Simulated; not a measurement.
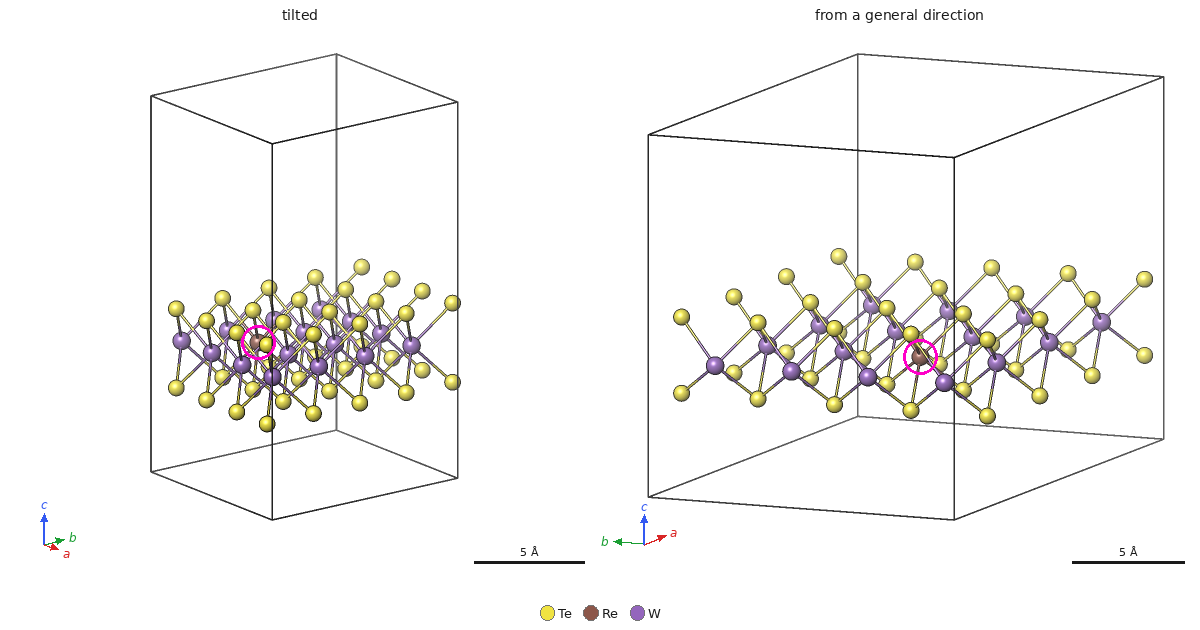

Ball-and-stick representation of a periodic structure, projected slightly off an axis and from a general direction. The lines enclose the supercell; boundary atoms appear with their images. The host is Te2W, in a cell of 48 sites, and the cell is neutral. A ring marks the defect's site.

Q: Describe the defect.

A: Rhenium on a tungsten site (a substitutional impurity). It is bonded to six Te in a trigonal prismatic arrangement at about 2.7 Å. Not all metal-metal contacts are counted.

The cell started as a structure listed in the Materials Project, repeated into a supercell with a point defect put in. Earlier steps of the study, as a rule a relaxation of our own, may have changed the cell and positions, so they can lie some per cent off the listed ones. It was set up as input for a calculation with the program.

Timing: the PBE+D3(BJ) relaxation behind this (48 atoms in its input) was stopped at its time limit after 24 min of wall time on 4 threads of AMD EPYC (Zen 3), with a peak memory of 8.7 GiB. The machine was shared, so the time is rough. The program was a development build.
